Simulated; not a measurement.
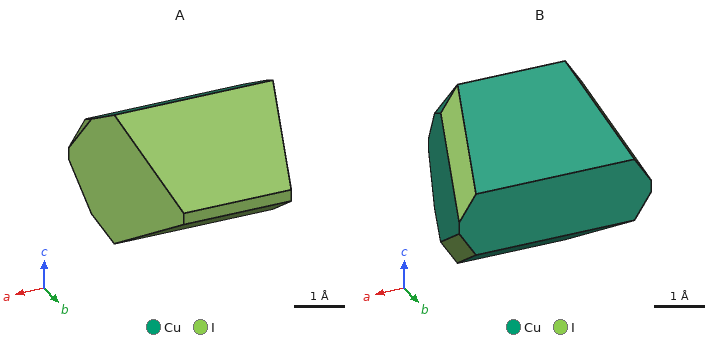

Computed Voronoi cells of the 2 sites of this structure, drawn to one scale and in one orientation; each face has the colour of the neighbour behind it.

CuI, space group Cmcm (No. 63), a = 6.680 Å, b = 7.023 Å, c = 4.365 Å, α = 90.00°, β = 90.00°, γ = 90.00°

```tsv
site	Wyckoff	x	y	z
Cu	4c	0.5000	0.0869	0.7500
I	4c	0.5000	0.7146	0.7500
```

Source: the geometry relaxed with DFT, PBE-D4, plane waves, PAW.

Which cell belongs to which site?

A is Cu (7 faces above 1 % of the solid angle, 22.3 Å³, mostly facing I); B is I (11 faces above 1 % of the solid angle, 28.9 Å³, mostly facing Cu).

The PBE-D4 relaxation behind this (4 atoms in its input) needed 44 s of wall time on 2 threads of Arm Neoverse V1, with a peak memory of 0.51 GiB. The host was shared, so the time is rough. The program was a development build.
